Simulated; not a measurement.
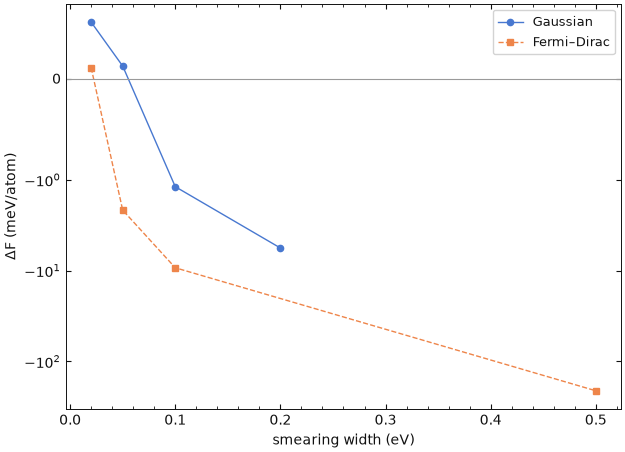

Free energy against smearing width for several smearing schemes.
- system: CuO (Cccm, 4 atoms in the cell)
- method: DFT PBEsol, scalar-relativistic, plane waves, PAW; cutoff 420 eV, 14×14×8 k-mesh
ΔF is counted from the tetrahedron result.

Q: How far does each scheme shift the free energy at its largest width?

A: Gaussian smearing: −5.6 meV/atom at 0.2 eV. Fermi–Dirac smearing: −210 meV/atom at 0.5 eV.

Timing: 9 timed runs behind this (PBEsol single point) needed 17 to 26 s of wall time each (median 19 s), on one thread of Arm Neoverse V1 or Arm Neoverse V2. Shared hosts; development build.
